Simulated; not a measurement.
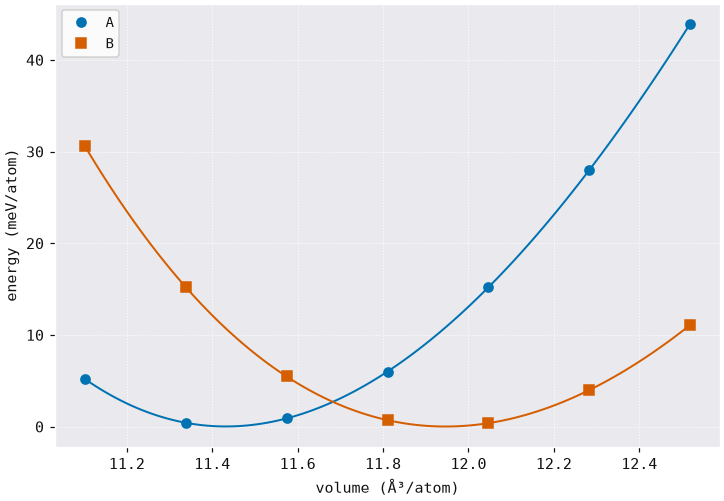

The figure compares two calculations of the energy against volume, each curve from its own zero. The first is for Cu, space group Fm-3m (No. 225).

The cell holds 1 atom.

Computed with an electronic-structure code: plane-wave DFT, no spin polarisation; energies at scaled volumes of the given cell, shape and fractions fixed, counted from the fit's minimum, third-order Birch-Murnaghan fit. Level: PBE.

```
       setting        value
        k mesh     13×13×13
   occupations  Fermi–Dirac
smearing width      0.05 eV
    potentials   built-in PAW
   wave cutoff       420 eV
density cutoff      1680 eV
```

In the second, the level changes from PBE to r2SCAN. The second calculation uses wave cutoff 500.0 eV.

Question: Which of A and B is the second calculation, and what did the change do?

Answer: A. The equilibrium volume falls from 11.95 to 11.43 Å³/atom (−4.4 %) and the bulk modulus rises from 142 to 164 GPa (+15 %).

V0 and the bulk modulus come from third-order Birch–Murnaghan fits.

Wall-clock times: PBE single point (7 runs), 0.66 to 0.71 s each; r2SCAN single point (7 runs), 1.3 to 1.7 s each; PBE equation of state, 4.8 s; r2SCAN equation of state, 9.9 s. They ran on 2 threads of Arm Neoverse V1. Each time covers all that its run computed. The hosts were shared, and the program was a development build.
